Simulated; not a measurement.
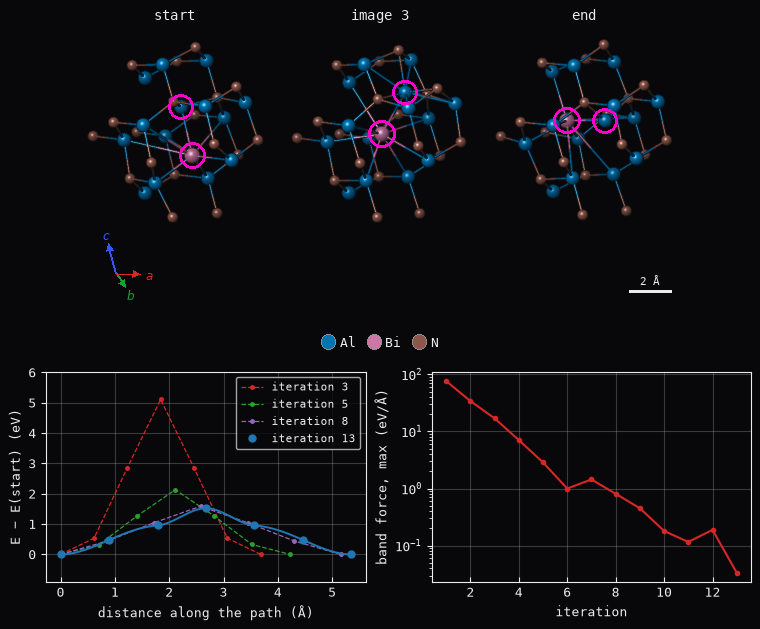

NEB run on a defect cell of composition Al$_{16}$BiN$_{14}$ (31 atoms in the cell). Images are numbered from 0 (start) to 6 (end). The plot follows the band through its iterations. Style: ball-and-stick. Shown: the atoms within 4.4 Å of the middle of the path, from a free direction. The atoms that move most are ringed. Bonds to atoms that aren't drawn are left out.

Level of theory: DFT PBE, scalar-relativistic, plane waves, PAW. Set-up: plane-wave cutoff 420 eV; k-point mesh 2 × 2 × 2; Gaussian smearing 0.02 eV; 5 movable images; climbing image.

**How did the profile develop, and is the result final?**

The run is converged, with reservations. The band converged in 13 iterations. The largest component of the band force went from 76 to 0.034 eV/Å. The climbing image converged on the top of the path. Its curvatures weren't checked. The first iteration put the highest image at 22.96 eV. The barrier is about 1.53 eV in both directions, with image 3 at the top; the ends have the same energy.

Limits of the set-up: the cell has an odd number of electrons but was run without spin polarisation; the k-point mesh is coarse for a cell with partly filled bands; the periodic images lie only 7.6 Å apart, so the values are limited by the cell's size.

The run took 5.7 min on 4 threads of Arm Neoverse V2 (shared host), peak memory 1.8 GiB.
